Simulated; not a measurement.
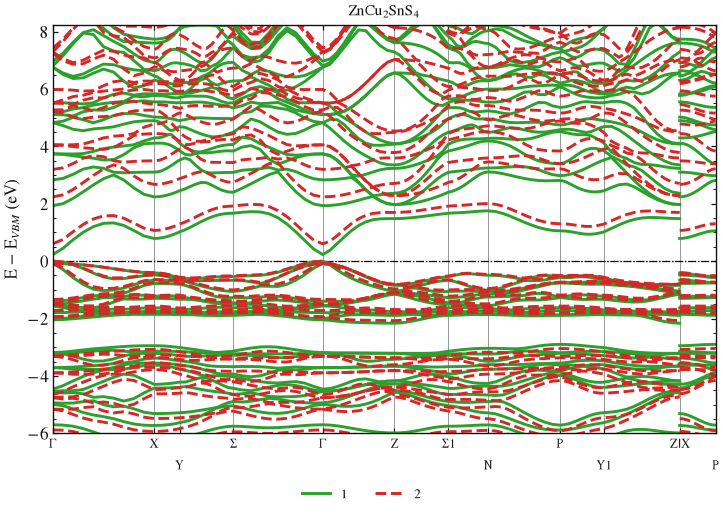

Band structures of ZnCu$_{2}$SnS$_{4}$, space group I-4 (No. 82), 8 atoms in the primitive cell (a = 5.434 Å, c = 10.850 Å (tetragonal axes)), by two methods on the same cell. Each is counted from its own valence-band top.

**Which curve is which? The methods: r2SCAN, PBEsol.**

1 is PBEsol; 2 is r2SCAN. PBEsol gives a gap of 0.23 eV along the path and r2SCAN gives a gap of 0.60 eV along the path.

Settings. PBEsol: built-in PAW, no spin polarisation, no spin-orbit coupling, 7×7×7 k mesh, 420 eV cutoff, Fermi-Dirac smearing of 0.05 eV. r2SCAN: built-in PAW, no spin polarisation, no spin-orbit coupling, 7×7×7 k mesh, 500 eV cutoff, Fermi-Dirac smearing of 0.05 eV.

In reduced coordinates of the cell that was run, X is (0, 0, 0.5), Y is (−0.125, 0.125, 0.5), Σ is (−0.313, 0.313, 0.313), Z is (0.5, 0.5, −0.5), Σ1 is (0.313, 0.687, −0.313), N is (0, 0.5, 0), P is (0.25, 0.25, 0.25) and Y1 is (0.5, 0.5, −0.125). Spin-orbit coupling is left out, which matters for Sn. The PAW data sets were made with another functional. LDA, GGA and most meta-GGA functionals understate gaps.

Wall-clock times with 8 atoms in the input: PBEsol band structure, 58 s; r2SCAN band structure, 68 s. They ran on 4 threads of Arm Neoverse V1. The times give a sense of scale, and aren't a controlled comparison. The hosts were shared with other jobs. The program was a development build.
